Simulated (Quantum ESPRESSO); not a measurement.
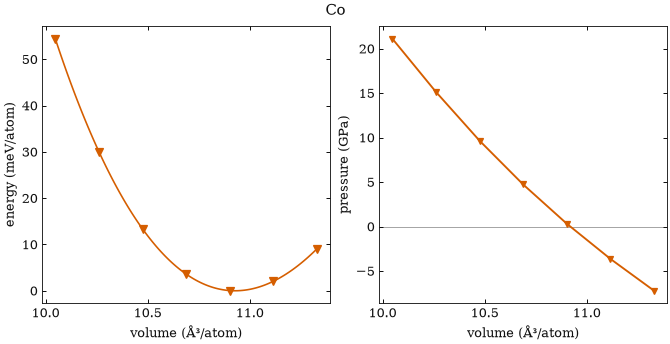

Energy and pressure against volume for Co, space group P6_3/mmc (No. 194).

A third-order Birch–Murnaghan fit gives V0 = 10.93 Å³/atom, B0 = 211 GPa and B′ = 4.5. The energy is 54.47 meV/atom at volume 10.05 Å³/atom and 9.11 meV/atom at 11.33 Å³/atom; the lowest computed point is at volume 10.90 Å³/atom (0.05 meV/atom). The pressure falls from 21.14 GPa at volume 10.05 Å³/atom to −7.22 GPa at 11.33 Å³/atom, and changes sign near 10.92 Å³/atom.

How it was computed, with Quantum ESPRESSO 7.5: plane-wave DFT, collinear spins; energies at scaled volumes of the given cell, shape and fractions fixed, counted from the fit's minimum, third-order Birch-Murnaghan fit. Level: PBE, collinear spin.

| setting | value |
| --- | --- |
| k mesh | 12×12×4 |
| occupations | Fermi–Dirac |
| smearing width | 0.05 eV |
| potentials | SSSP 1.3 efficiency PBE |
| wave cutoff | 748.3 eV |
| density cutoff | 5987 eV |

Cell as given: a = 2.471 Å, b = 2.471 Å, c = 8.088 Å, α = 90.00°, β = 90.00°, γ = 120.00°; 4 atoms.

Caveats: the atomic fractions, and in a volume scan the shape, are frozen while scaling, which makes layered, chain and framework solids too stiff.

Run time: a run of the PBE equation of state behind this (4 atoms in its input) took 47 min of wall time on 2 threads of Arm Neoverse V1. Launch command: `OMP_NUM_THREADS=2 pw.x -in pw.in > pw.out`. The host was shared with other jobs.
